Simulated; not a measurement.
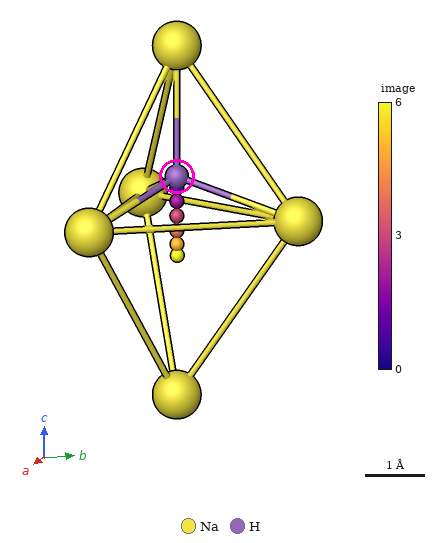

NEB run on a defect cell of composition Na₁₆H (17 atoms in the cell). Images are numbered from 0 (start) to 6 (end). The start is drawn whole; smaller spheres mark the moving atoms (H) in the later images, joined by lines and coloured by the number of the image. A ball-and-stick model of the atoms within 3.7 Å of the middle of the path, seen slightly off an axis. The moving atom is ringed, with any periodic copies. Bonds to atoms that aren't drawn are left out.

The calculation used DFT PBE, scalar-relativistic, plane waves, PAW. Run with plane-wave cutoff 420 eV; k-point mesh 4 × 4 × 2; Gaussian smearing 0.1 eV; 5 movable images; climbing image.

Describe the path and its energy.

Answer. The H atom travels furthest, 1.37 Å from end to end, along −c, on a straight line. At the highest image its nearest neighbour (Na) is 2.21 Å away, against 2.23 Å at the start, and the surrounding atoms stand up to 0.22 Å off the mean of their end positions. The two ends have the same energy, and the highest point, image 3, lies 0.044 eV above the start. The band converged in 5 iterations, with a climbing image at the top.

Limits of the set-up: the periodic images lie only 7.5 Å apart, so the values are limited by the cell's size.

Cost: the PBE path search behind this (17 atoms in its input) took 7.3 min (wall time) on 4 threads of AMD EPYC 7B13 (Zen 3), with a peak memory of 4.6 GiB. Command: `dft run input.yaml --threads 4 --pin off --max-ram 8192MiB --backend cpu --events-out ev --progress --plain --runs-dir out`. The host was shared, so the time is rough. The program was a development build.
